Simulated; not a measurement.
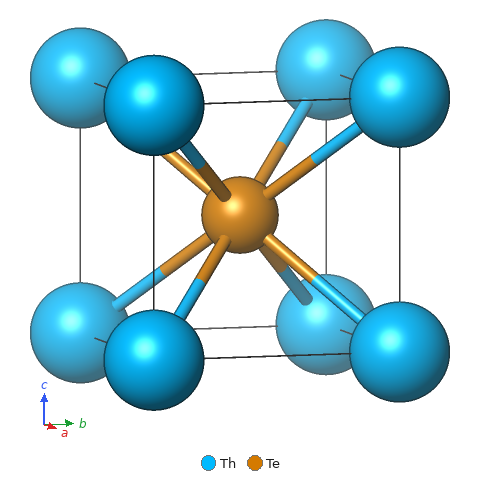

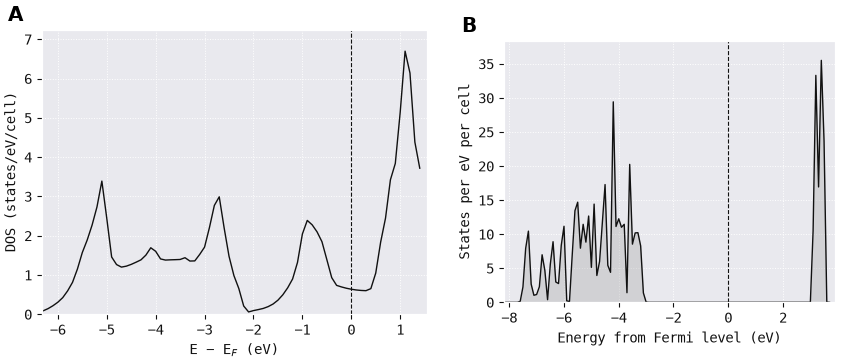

The first picture shows a structure, the second two computed total densities of states of different materials (energies from the Fermi level, put mid-gap where there is a gap). The structure was calculated with DFT PBE+U by linear response, scalar-relativistic, plane waves, PAW, no spin polarisation.

Which plot belongs to the structure shown?

Answer. A. The structure is ThTe, space group Pm-3m (No. 221), 2 atoms in the cell, CsCl type, and the calculation gives a metal. The other plot: B is BaThF6, space group P-6m2, 8 atoms in the cell, BaThF6 type (PBE+U by linear response, gap 6.1 eV).

Of two timed runs behind this (inputs of 2 to 8 atoms), the shorter needed 19 s of wall time and the longer 27 s, on 4 to 8 threads of Arm Neoverse V1. The hosts were shared, and the program was a development build.
